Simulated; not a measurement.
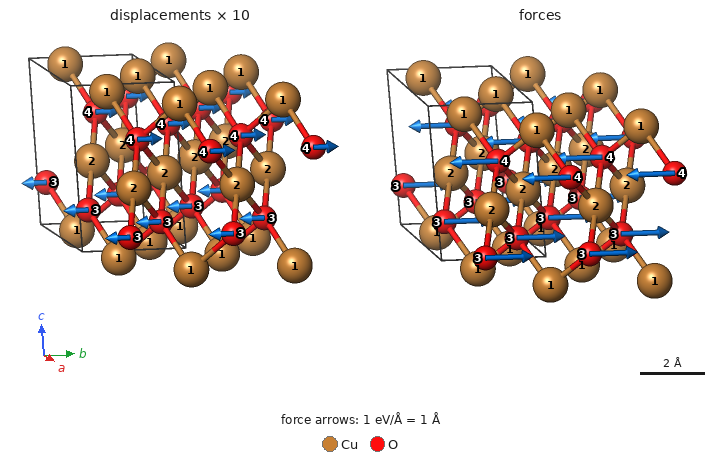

Left: a symmetric starting cell of CuO (made from another compound by putting Cu in place of Ag), with blue arrows for the displacements applied to it (without the part that the change of the cell carries along). Right: the displaced structure with the computed forces. Besides, the cell is strained by +0.8 % along b, +0.6 % along [3 0 −2], −12.4 % along [2 0 3] (volume −11.2 %). A ball-and-stick model of the conventional cell (2 times the calculation's cell), repeated 2 × 2 × 1 with one cell outlined, seen slightly off an axis. Lengths and directions refer to the drawn axes.

Method: DFT PBEsol, scalar-relativistic, plane waves, PAW. Settings: plane-wave cutoff 420 eV; k-point mesh 16 × 16 × 10; occupations gaussian; smearing width 0.1 eV; no spin polarisation.

Q: Where do the forces point?

A: The O atoms are displaced by 0.08 Å relative to the cell: O3 0.08 Å along −b. No relaxation follows. The starting cell wasn't computed here and needn't be at equilibrium, so pressure and forces aren't due to the change alone. Some distances before and after: Cu–O 1.966 → 1.768 Å, Cu–O 2.273 → 2.304 Å. The space group stays C2/c (No. 15). The pressure is 5.0 GPa (not all of it need come from the change, since the unchanged cell can be under pressure at this level too). The principal stresses (compression positive) are 21.3 GPa along [2 0 3], 7.0 GPa along b, −13.4 GPa along [2 0 −1]. The largest forces, 1.6 eV/Å, act on O3 and O4; on O3 it points along +b. The forces point straight back along the displacements (cosine −1.00).

Cost: the PBEsol single point behind this (4 atoms in its input) took 21 s of wall time on one thread (processor not recorded). The command was `dft run input.yaml --threads 1 --pin off --max-ram 1331MiB --backend cpu --events-out ev --progress --plain --runs-dir out`. The program was a development build.
